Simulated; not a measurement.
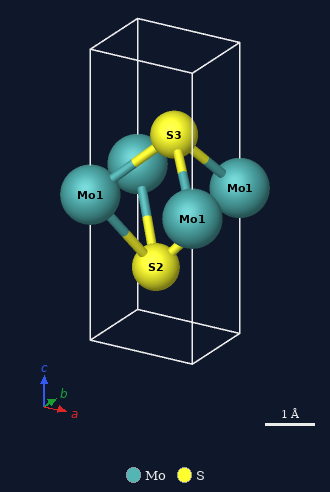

The structure (ball-and-stick view of the cell of the calculation, seen slightly off an axis; atoms are numbered from 1 in the order of the input).

**Mending a single-point calculation on MoS₂**

System: MoS₂ (P3m1, 3 atoms in the cell).
Method of run A: DFT, PBEsol, plane waves, PAW.

The structure derives from a Materials Project entry. Text and figures count atoms from 1; the logs count them from 0 in places.

### Input file, run A
```yaml
crystal:
  lattice:
    - [3.1411847469, 0.0, 0.0]
    - [-1.5705923735, 2.7203457888, 0.0]
    - [0.0, 0.0, 6.124711447]
  atoms:
    - { symbol: mo, position: [0.0, 0.0, 0.5] }
    - { symbol: S, position: [0.3333333333, 0.6666666667, 0.2084079193] }
    - { symbol: S, position: [0.6666666667, 0.3333333333, 0.7262828815] }
basis:
  ecutwfc: 420
kpoints:
  mp_grid: { grid: [18, 18, 8] }
hamiltonian:
  xc: pbesol
scf:
  occupations: { method: gaussian, width: 0.15 }
  max_iter: 75
output:
  forces: true
  eigenvalues: true
  stress: true
```

Launched with:
```bash
dft run input.yaml --threads 1 --pin off --max-ram 2560MiB --backend cpu --events-out ev --progress --plain --runs-dir out
```

Hardware: 1 thread of Arm Neoverse V1, 24 GiB of memory available, shared host.

### Output (run A)
```
Error: YAML parse error: error: line 7 column 17: `mo` is not an element symbol (H … Og, case-exact)
 --> <input>:7:17
  |
5 |     - [0.0, 0.0, 6.124711447]
6 |   atoms:
7 |     - { symbol: mo, position: [0.0, 0.0, 0.5] }
  |                 ^ `mo` is not an element symbol (H … Og, case-exact)
8 |     - { symbol: S, position: [0.3333333333, 0.6666666667, 0.2084079193] }
9 |     - { symbol: S, position: [0.6666666667, 0.3333333333, 0.7262828815] }
  |
```

### Diagnose this run and give a change of the input that cures it.

This input holds a deliberate fault: an unknown element (`crystal.atoms[0].symbol`). The program refused the input: “YAML parse error: error: line 7 column 17: `mo` is not an element symbol (H … Og, case-exact) --> <input>:7:17 | 5 | - [0.0, 0.0, 6.124711447] 6 | atoms: 7 | - { symbol: mo, position: [0.0, 0.0, 0.5] } | ^ `mo` is not an element symbol (H … Og, case-exact) 8 | - { symbol: S, position: [0.3333333333, 0.6666666667, …”

A run of the same system that converges differs from this input as follows (lines with − go, lines with + come):
```diff
-    - { symbol: mo, position: [0.0, 0.0, 0.5] }
+    - { symbol: Mo, position: [0.0, 0.0, 0.5] }
-  max_iter: 75
```

### Output, shortened to warnings, some set-up lines, iterations and results (run B)
```
Basis set: ecut = 420 eV, 1005 PW (Γ), exchange–correlation on 48×48×90 points (8 copies of the dense FFT grid, shifted against one another)
Symmetry: 6 space group operations
k-points: 266 of 2592 (time reversal used)
Initial density: superposition of atomic densities (neutral atoms: chi_scale 0, normalization atom), corrected by the library's trained network
[...]
SCF iter   1: F=—  HF=-6668.907352 eV  |F-HF|=—  |Δ(HF+E_count)|=         —  Δρ=5.52e-3  dr2=1.72e-2  ethr=1.77e-3  ⟨swp⟩=5.0  Hψ=24000  notcnv=0
SCF iter   2: F=—  HF=-6668.905157 eV  |F-HF|=—  |Δ(HF+E_count)|=   2.20e-3  Δρ=3.24e-3  dr2=6.93e-3  ethr=6.61e-5  ⟨swp⟩=1.2  Hψ=6898  notcnv=0
SCF iter   3: F=—  HF=-6668.904190 eV  |F-HF|=—  |Δ(HF+E_count)|=   9.67e-4  Δρ=4.61e-4  dr2=3.15e-4  ethr=2.67e-5  ⟨swp⟩=2.5  Hψ=6669  notcnv=0
SCF iter   4: F=—  HF=-6668.904173 eV  |F-HF|=—  |Δ(HF+E_count)|=   1.69e-5  Δρ=2.02e-4  dr2=7.79e-5  ethr=1.21e-6  ⟨swp⟩=1.7  Hψ=5577  notcnv=0
SCF iter   5: F=—  HF=-6668.904163 eV  |F-HF|=—  |Δ(HF+E_count)|=   9.66e-6  Δρ=5.38e-5  dr2=5.60e-6  ethr=3.00e-7  ⟨swp⟩=2.0  Hψ=6113  notcnv=0
SCF iter   6: F=—  HF=-6668.904164 eV  |F-HF|=—  |Δ(HF+E_count)|=   6.10e-7  Δρ=1.64e-5  dr2=3.08e-7  ethr=2.16e-8  ⟨swp⟩=2.0  Hψ=6105  notcnv=0
SCF iter   7: F=-6668.904164 eV  HF=-6668.904164 eV  |F-HF|=2.12e-9  |Δ(HF+E_count)|=   7.37e-8  Δρ=3.96e-6  dr2=1.19e-8  ethr=3.85e-10  ⟨swp⟩=5.8  Hψ=19245  notcnv=0
SCF 1 converged in 7 iterations: F = -6668.904164 eV  dr2 = 1.19e-8
SCF converged after 7 iterations
Free energy (F): -6668.904164 eV
Harris-Foulkes:  -6668.904164 eV  (|F-HF|=2.12e-9)
Internal energy: -6668.892129 eV  (E = F + TS)
E sigma→0 (E₀):  -6668.898146 eV
Entropy (-TS):   -0.012035 eV (-4.012 meV/atom)
Fermi energy:    11.337288 eV
--- Per-component energies (eV) ---
  E_band       = -148.095736
  E_kinetic    = 657.364872
  E_local      = -1917.012589  (includes V_loc(G=0)·N_el)
  E_nonlocal   = 202.270661
  E_hartree    = 734.425707
  E_xc         = -375.570688
  E_vxc        = -404.448394  (∫ρ·V_xc dr)
  E_paw        = -4312.195887  (= ΣΔE_a)
  E_vpaw       = -155.123982  (= ΣTr[D̂ρ^β])
  E_aug_tail   = 0.000041  (compensation charges beyond the density's cutoff)
  E_ewald      = -1658.507444
  E_core_change = 0.333198  (= ΣΔE_core)
  E_smearing   = -0.012035  (= −TS)
  E_closure    = -0.000000  (closes the sum)
  Σ components = -6668.904164   (vs F -6668.904164, Δ=0.00e0)
--- Forces (eV/Å), atoms counted from 1 ---
  atom   1  Mo    -0.00000000     0.00000000    -4.28792429
  atom   2  S      0.00000000     0.00000000     1.61841568
  atom   3  S      0.00000000    -0.00000000     2.66949699
  max |Σ_I F_I| component: 1.16e-5 eV/Å
--- Stress (GPa, compression-positive) ---
        3.725502      -0.000000      -0.000000
       -0.000000       3.725502       0.000000
       -0.000000       0.000000       2.142147
  P = ⅓ Tr σ = 3.1977 GPa (31.977 kbar)
```

### The two runs side by side

| quantity | run A | run B |
| --- | --- | --- |
| outcome | refused | converged |
| free energy per atom (eV) | – | −2222.9681 |
| gap on the mesh (eV) | – | 0.00 |
| pressure (GPa) | – | 3.20 |
| volume per atom (Å³) | – | 17.45 |
| largest force (eV/Å) | – | 4.288 |
| SCF iterations | – | 7 |
| irreducible k-points | – | 266 |
| plane waves at Γ | – | 1005 |
